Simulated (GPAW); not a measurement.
# CdI2 (P-3m1) in GPAW: single point with PBE

Aim: the single point of CdI2 with PBE.

Program: GPAW 26.7.0. These are calculated values, not measurements. Logs are shortened: lines on timing, memory, paths and dates and some standing lists are left out, and cuts for length are marked. The log counts tension as positive stress, the text compression.

## 1. The structure

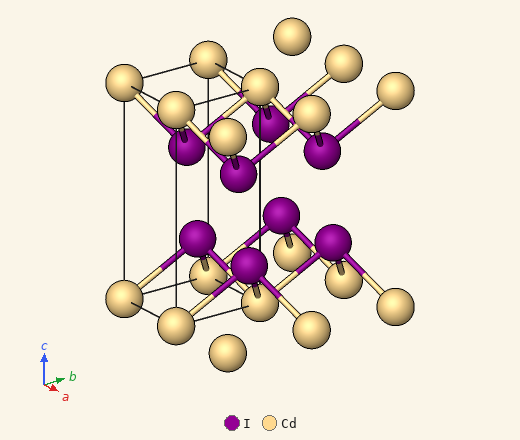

The structure, seen slightly off an axis (iodine purple, cadmium orange).

## 2. Single point, PBE

File CdI2.xyz:

```xyz
3
Lattice="4.2440000000 0.0000000000 0.0000000000 -2.1220000000 3.6754118137 0.0000000000 0.0000000000 0.0000000000 6.8590000000" Properties=species:S:1:pos:R:3 pbc="T T T"
I      2.1220000002      1.2251372711      5.1497372000
I     -0.0000000002      2.4502745426      1.7092628000
Cd     0.0000000000      0.0000000000      0.0000000000
```

Potentials or basis: GPAW PAW data sets (gpaw-data 1.2.1), pw.

Command:

```sh
> OMP_NUM_THREADS=1 gpaw run CdI2.xyz -p 'mode=PW(600),xc=PBE,kpts={size:(7,7,4),gamma:True},occupations={name:fermi-dirac,width:0.05},nbands=24,convergence={density:1e-05,energy:1e-05},maxiter=150,txt=gpaw.txt' --properties efs -w gs.gpw
```

The log of the run:

```text
__  _  _
 | _ |_)|_||  |
 |__||  | ||/\| - 26.7.0

Input parameters:
  mode=PW(ecut=600.0),
  convergence={'density': 1e-05, 'energy': 1e-05},
  kpts=MonkhorstPack(size=[7, 7, 4], gamma=True),
  maxiter=150,
  nbands=24,
  occupations=Occupations(name='fermi-dirac', width=0.05),
  xc=XC(name='PBE')

Diagonalizing LCAO Hamiltonian
Converting LCAO to pw mode

             I

         I

       Cd

Atoms  # Å, Bohr magnetons
|   | symbol |         x |        y |        z |    initial magnetic moments |
|---|--------|-----------|----------|----------|-----------------------------|
| 0 |      I |  2.122000 | 1.225137 | 5.149737 | ( 0.0000,  0.0000,  0.0000) |
| 1 |      I | -0.000000 | 2.450275 | 1.709263 | ( 0.0000,  0.0000,  0.0000) |
| 2 |     Cd |  0.000000 | 0.000000 | 0.000000 | ( 0.0000,  0.0000,  0.0000) |

Unit cell  # Å
| periodic |         x |        y |        z |  lengths |     angles |
|----------|-----------|----------|----------|----------|------------|
|      yes |  4.244000 | 0.000000 | 0.000000 | 4.244000 |  90.000000 |
|      yes | -2.122000 | 3.675412 | 0.000000 | 4.244000 |  90.000000 |
|      yes |  0.000000 | 0.000000 | 6.859000 | 6.859000 | 120.000000 |

Number of symmetries: 12
Symmetry operations  # r_c * U_cc + t_c -> r_c
|    | kind |            matrix            |
|----|------|------------------------------|
|  0 |  σ   |  1, 1, 0,  0,-1, 0,  0, 0, 1 |
|  1 |  S6  |  1, 1, 0, -1, 0, 0,  0, 0,-1 |
|  2 |  E   |  1, 0, 0,  0, 1, 0,  0, 0, 1 |
|  3 |  C2  |  1, 0, 0, -1,-1, 0,  0, 0,-1 |
|  4 |  C2  |  0, 1, 0,  1, 0, 0,  0, 0,-1 |
|  5 |  C3  |  0, 1, 0, -1,-1, 0,  0, 0, 1 |
|  6 |  S6  |  0,-1, 0,  1, 1, 0,  0, 0,-1 |
|  7 |  σ   |  0,-1, 0, -1, 0, 0,  0, 0, 1 |
|  8 |  σ   | -1, 0, 0,  1, 1, 0,  0, 0, 1 |
|  9 |  i   | -1, 0, 0,  0,-1, 0,  0, 0,-1 |
| 10 |  C3  | -1,-1, 0,  1, 0, 0,  0, 0, 1 |
| 11 |  C2  | -1,-1, 0,  0, 1, 0,  0, 0,-1 |

BZ-sampling:
  Number of BZ points: 196
  Number of IBZ points: 28

  Monkhorst-Pack size: [7, 7, 4]
  Monkhorst-Pack shift: [0.0, 0.0, 0.125]

K-points  # in reciprocal-cell coordinates
|     |                                coordinates |     weight |
|-----|--------------------------------------------|------------|
|   0 | (  0.00000000,   0.00000000,   0.00000000) | 0.00510204 |
|   1 | (  0.00000000,   0.00000000,   0.25000000) | 0.01020408 |
|   2 | (  0.00000000,   0.00000000,   0.50000000) | 0.00510204 |
|   3 | (  0.14285714,   0.00000000,  -0.25000000) | 0.03061224 |
|   4 | (  0.14285714,   0.00000000,   0.00000000) | 0.03061224 |
|   5 | (  0.14285714,   0.00000000,   0.25000000) | 0.03061224 |
|   6 | (  0.14285714,   0.00000000,   0.50000000) | 0.03061224 |
|   7 | (  0.28571429,  -0.14285714,   0.00000000) | 0.03061224 |
|   8 | (  0.28571429,  -0.14285714,   0.25000000) | 0.06122449 |
|   9 | (  0.28571429,  -0.14285714,   0.50000000) | 0.03061224 |
| ... |                                            |            |
|  27 | (  0.42857143,   0.42857143,   0.50000000) | 0.03061224 |

Plane wave coefficients: 3616
Cutoff: 600.0 eV

Spin-components: 1 (collinear spins)
Bands:           24
Projectors:      16
Spin-degeneracy: 2
Datatype:        complex128

Parallelization:
  kpt:    1
  domain: 1
  band:   1

Density:
  Valence electrons: 26.0
  Components: 1
  Grid points: [24 24 40]
  Charge: 0.0  # |e|

Potential:
  Grid points: [24 24 40]

species:
  I:
    name:    Iodine
    Z:       53.0
    valence: 7
    core:    46
    charge:  0.0  # [|e|]
    compensation charges:
      type: gauss
      rc: 0.37  # [Å]
      lmax: 2
    cutoffs:
      filter: 2.06  # [Å]
      core: 2.90  # [Å]
    projectors
    | kind |    occ | energy [eV] | rcut [Å] |
    |------|--------|-------------|----------|
    |   5s |  2.000 |     -17.382 |    1.164 |
    |   5p |  5.000 |      -7.088 |    1.164 |
    |    s |        |       9.829 |    1.164 |
    |    p |        |      20.123 |    1.164 |
    |    d |        |       0.000 |    1.164 |

    Using partial waves for I as LCAO basis

  Cd:
    name:    Cadmium
    Z:       48.0
    valence: 12
    core:    36
    charge:  0.0  # [|e|]
    compensation charges:
      type: gauss
      rc: 0.38  # [Å]
      lmax: 2
    cutoffs:
      filter: 2.12  # [Å]
      core: 2.62  # [Å]
    projectors
    | kind |    occ | energy [eV] | rcut [Å] |
    |------|--------|-------------|----------|
    |   5s |  2.000 |      -5.655 |    1.191 |
    |   5p |  0.000 |      -1.186 |    1.228 |
    |   4d | 10.000 |     -11.739 |    1.164 |
    |    s |        |      21.556 |    1.191 |
    |    p |        |      26.026 |    1.228 |
    |    d |        |      15.473 |    1.164 |

    Using partial waves for Cd as LCAO basis

Reference energy: -539254.709669  # eV

eigensolver:
  PPCG
  Converge bands: occupied
  niter=2

density mixing:
  MSR1-Mixer
  Pratt-step length: 0.05
  Maximum mixing coefficient: 0.75
  Old densities: 10
  SVD Regularization: 0.005
  Good broyden scale: 1.0
  Trust region scale: 1.0
  Backstep threshold: 4.0
  History deletion threshold: 6.0
  Fourier metric: weight=20.0, sigma=0.015

occupation numbers:
  Fermi-Dirac:
    width: 0.0500  # eV

poisson solver:
  ecut: 4800.0  # eV

xc functional:
  name: PBE with 2 nearest neighbor stencil

convergence criteria:
- Maximum integral of absolute [dens]ity change: 1e-05 electrons / valence electron
- Maximum [total energy] change in last 3 cyles: 1e-05 eV / valence electron
- Maximum integral of absolute [eigenst]ate change: 4e-08 eV^2 / valence electron
maximum number of iterations: 150

SCF iterations
|iter     | |      energy | eigst |  dens |
|---------|-|-------------|-------|-------|
|iter:   1| |   -5.971129 | -0.80 |       |
|iter:   2| |   -5.891397 | -2.75 | -1.32 |
|iter:   3| |   -5.649481 | -1.76 | -1.36 |
|iter:   4| |   -5.647261 | -3.54 | -1.88 |
|iter:   5| |   -5.647198 | -4.09 | -2.43 |
|iter:   6| |   -5.647220c| -5.86 | -3.06 |
|iter:   7| |   -5.647222c| -6.84 | -3.62 |
|iter:   8| |   -5.647222c| -7.75c| -4.03 |
|iter:   9| |   -5.647222c| -8.01c| -4.71 |
|iter:  10| |   -5.647222c| -8.62c| -5.39c|

Converged in 10 steps
Energy contributions relative to reference atoms: (reference = -539254.709669)

Energy contributions:
  Kinetic:          24.673216
  Coulomb:         -21.933171
  Zero:              0.015389
  External:          0.000000
  Xc:               -8.402656
  Entropy:          -0.000000
  Spinorbit:         0.000000
  ----------------------------
  Free energy:      -5.647222
  Extrapolated:     -5.647222

dipole moment: (-6.938692, -12.018167, -22.428128)  # |e|*Ang

Fermi level: 4.311
Eigenvalues  # (at kpt = [0.000, 0.000, 0.000])
| band index |      eig [eV] | occ [0-2] |
|------------|---------------|-----------|
|          0 |        -9.209 |     2.000 |
|        ... |               |           |
|          5 |        -4.432 |     2.000 |
|          6 |        -4.432 |     2.000 |
|          7 |        -0.841 |     2.000 |
|          8 |         2.577 |     2.000 |
|          9 |         2.577 |     2.000 |
|         10 |         2.745 |     2.000 |
[... 8 lines left out ...]
|         19 |        12.149 |     0.000 |
|         20 |        12.149 |     0.000 |
|        ... |               |           |
|         23 |        13.214 |     0.000 |

Gap: 2.423 eV
Transition (v -> c):
  (s=0, k=5, n=12, [0.14, 0.00, 0.25]) -> (s=0, k=18, n=13, [0.43, 0.00, -0.25])
Direct/indirect transitions are different
Direct gap: 2.638 eV
Transition at: (s=0, k=0, n=12, [0.00, 0.00, 0.00])

Forces  # eV/Ang
|        x |        y |        z |
|----------|----------|----------|
| -0.00000 |  0.00000 | -0.11632 |  # I    0
| -0.00000 | -0.00000 |  0.11632 |  # I    1
|  0.00000 | -0.00000 |  0.00000 |  # Cd   2

Stress tensor  # eV/Ang^3
|         x |         y |         z |
|-----------|-----------|-----------|
| -0.011405 |  0.000000 |  0.000000 |
|  0.000000 | -0.011405 | -0.000000 |
|  0.000000 | -0.000000 | -0.011505 |

# Writing to gs.gpw (mode='')
```

Wall time 39 s (1 thread of Arm Neoverse V1, shared host); peak memory 0.22 GiB.

Results:

* Free energy: -5.6472 eV
* Pressure: 1.8 GPa
* Largest force: 0.116 eV/Å
* Band gap on the k mesh: 2.42 eV, indirect (least direct gap 2.64 eV)

Forces in eV/Å, atoms in the order of the input:
```
I    0.000  0.000 -0.116
I    0.000  0.000  0.116
Cd   0.000  0.000  0.000
```

Caveat: spin-orbit coupling is left out, which moves the levels of the heavy elements; an odd mesh through Γ misses points on the zone boundary, where band edges often lie; this functional lacks dispersion, which binds the layers, so pressure and spacing across them come out too large.
